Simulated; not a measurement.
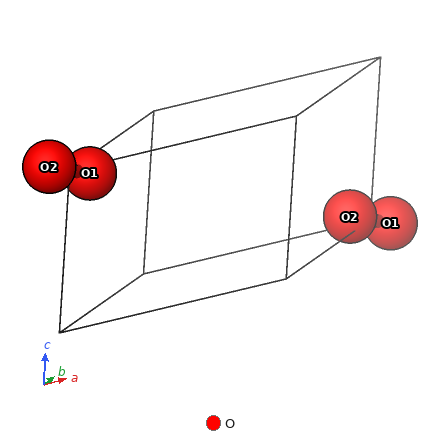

The system is O (Fmmm, No. 69; 2 atoms in the cell); the picture shows the reference structure. The energy is mapped over a free internal coordinate and the cell. First axis: shift of O1 along [0 0 1] of the conventional cell, Cartesian (0 0 1), its symmetry partners moved as symmetry demands (measured in the relaxed cell). Second axis: volume per atom at fixed shape. Nothing is relaxed (all other coordinates fixed). Grid: 5 × 5 points. Points are written as (first, second). Energies: meV/atom, counted from the lowest grid point. The runs have no spin polarisation; a magnetic state may lie lower. Level of theory: DFT PBEsol, scalar-relativistic, plane waves, PAW. Settings: cutoff 520 eV, k-mesh 20×20×20, gaussian smearing 0.15 eV, no spin polarisation.

Its coordinates:

```
CELL_PARAMETERS angstrom
0.00000 1.65436 4.46251
1.66003 0.00000 4.46251
1.66003 1.65436 0.00000
ATOMIC_POSITIONS crystal
O 0.06751 0.06751 0.93249
O 0.93249 0.93249 0.06751
```

The input of one point:

```yaml
crystal:
  lattice:
    - [0.0, 1.6543593627, 4.4625125492]
    - [1.6600313256, 0.0, 4.4625125492]
    - [1.6600313256, 1.6543593627, 0.0]
  atoms:
    - { symbol: O, position: [0.0675080576, 0.0675080576, 0.9324919424] }
    - { symbol: O, position: [0.9324919424, 0.9324919424, 0.0675080576] }
basis:
  ecutwfc: 520.0
kpoints:
  mp_grid: { grid: [20, 20, 20] }
hamiltonian:
  xc: pbesol
scf:
  occupations: { method: gaussian, width: 0.15 }
output:
  forces: true
  stress: true
  eigenvalues: true
```

Range: shift of O1 along [0 0 1] of the conventional cell, Cartesian (0 0 1), its symmetry partners moved as symmetry demands (measured in the relaxed cell) from −0.145 to 0.145 Å; volume per atom at fixed shape from 11.28 to 13.24 Å³.

**What will the energy surface look like?**

The lowest grid point is at (0.000 Å, 12.26 Å³). The highest grid point, (−0.145 Å, 11.28 Å³), lies 4493 meV/atom above the lowest.

```tsv
second ↓, first →	−0.145	−0.072	0.000	0.072	0.145
13.24	2716	347	23	407	1013
12.75	3072	439	6	342	929
12.26	3481	554	0	281	846
11.77	3951	696	7	227	766
11.28	4493	870	29	181	690
```

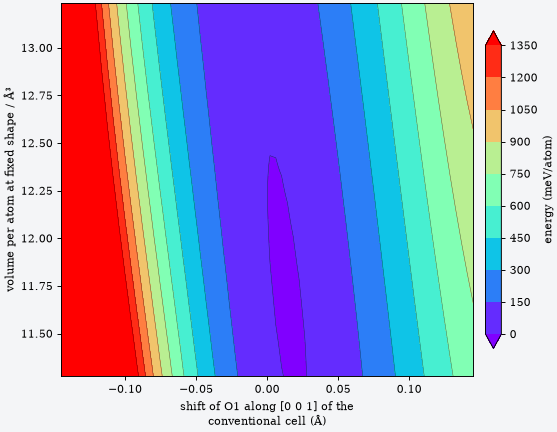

In the figure: filled contours, one colour for all values above the top of the scale. Between grid points the surface is interpolated.

The whole map (25 points run) took 7.6 min on 1 thread of Arm Neoverse V2, on a shared host.
